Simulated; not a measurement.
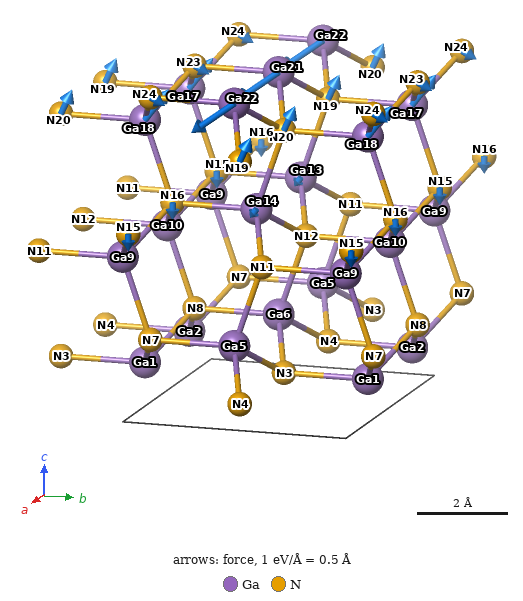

Starting geometry of a slab of composition GaN (cut from the P6_3mc phase) with the computed forces as blue arrows. The picture is a ball-and-stick view of the cell of the calculation, outlined in the plane, without the vacuum (origin shifted), seen slightly off an axis.

Case: clean slab, lower planes held. The slab is the (1 0 0) face of GaN. 12 atoms are held fixed.

Level of theory: DFT PBE+D3(BJ), scalar-relativistic, plane waves, PAW.

Input
```yaml
crystal:
  lattice:
    - [6.3931260417, 0.0, 0.0]
    - [0.0, 5.2085710379, 0.0]
    - [0.0, 0.0, 22.459377822]
  atoms:
    - { symbol: Ga, position: [0.5, 0.000811033, 0.3561986473] }
    - { symbol: Ga, position: [0.0, 0.000811033, 0.3561986473] }
    - { symbol: "N", position: [0.5, 0.624188967, 0.3561986473] }
    - { symbol: "N", position: [0.0, 0.624188967, 0.3561986473] }
    - { symbol: Ga, position: [0.75, 0.500811033, 0.3972847481] }
    - { symbol: Ga, position: [0.25, 0.500811033, 0.3972847481] }
    - { symbol: "N", position: [0.75, 0.124188967, 0.3972847481] }
    - { symbol: "N", position: [0.25, 0.124188967, 0.3972847481] }
    - { symbol: Ga, position: [0.75, 0.000811033, 0.4794569496] }
    - { symbol: Ga, position: [0.25, 0.000811033, 0.4794569496] }
    - { symbol: "N", position: [0.75, 0.624188967, 0.4794569496] }
    - { symbol: "N", position: [0.25, 0.624188967, 0.4794569496] }
    - { symbol: Ga, position: [0.0, 0.500811033, 0.5205430504] }
    - { symbol: Ga, position: [0.5, 0.500811033, 0.5205430504] }
    - { symbol: "N", position: [0.0, 0.124188967, 0.5205430504] }
    - { symbol: "N", position: [0.5, 0.124188967, 0.5205430504] }
    - { symbol: Ga, position: [0.0, 0.000811033, 0.6027152519] }
    - { symbol: Ga, position: [0.5, 0.000811033, 0.6027152519] }
    - { symbol: "N", position: [0.0, 0.624188967, 0.6027152519] }
    - { symbol: "N", position: [0.5, 0.624188967, 0.6027152519] }
    - { symbol: Ga, position: [0.25, 0.500811033, 0.6438013527] }
    - { symbol: Ga, position: [0.75, 0.500811033, 0.6438013527] }
    - { symbol: "N", position: [0.25, 0.124188967, 0.6438013527] }
    - { symbol: "N", position: [0.75, 0.124188967, 0.6438013527] }
basis:
  ecutwfc: 420
kpoints:
  mp_grid: { grid: [3, 3, 1] }
hamiltonian:
  xc: pbe
  dispersion: d3bj
scf:
  occupations: { method: gaussian, width: 0.05 }
output:
  forces: true
  eigenvalues: true
  write_density: true
  write_potential: true
  elf: true
  volumetric_format: npy
relax:
  adjacent_minimum: "off"
  f_tol: 0.03
  max_steps: 70
  constraints: [{ sites: [0, 1, 2, 3, 4, 5, 6, 7, 8, 9, 10, 11] }]
efield:
  axis: 3
  dipole_correction: true
  ramp_width: 0.04
```

Run as
```bash
dft run input.yaml --threads 4 --pin off --max-ram 12288MiB --backend cpu --events-out ev --progress --plain --runs-dir out
```

Q: Is this structure relaxed? If not, where do the atoms go?

A: It isn't relaxed: the largest force vector, on Ga atoms, is 2.50 eV/Å. The final displacements follow the starting forces only in part (cosine between the two patterns 0.80). Over 5 geometry steps the energy falls by 1.006 eV per cell of the calculation. Largest force component left free by the constraints: 2 eV/Å at the start, 0.0087 eV/Å at the end. The largest moves, 0.32 Å, are those of Ga21 and Ga22. Ga21 goes at 30° to the normal (−c side). By element the largest moves are Ga 0.32 Å, N 0.03 Å. The lattice vectors keep their values. Among the contacts that change: Ga21–N23 1.962 → 1.825 Å, N15–Ga17 1.954 → 2.050 Å, Ga13–N19 1.954 → 2.035 Å, Ga17–N23 1.954 → 1.898 Å. Among the angles between lasting bonds that change: Ga13–N19–Ga21 109.7° → 99.5°, N19–Ga21–N23 109.2° → 118.5°, Ga17–N19–Ga21 109.2° → 115.1°. Cost: 62 s on 4 threads of AMD EPYC 9R14 (Zen 4), with other jobs on the host, peak memory 1.9 GiB.
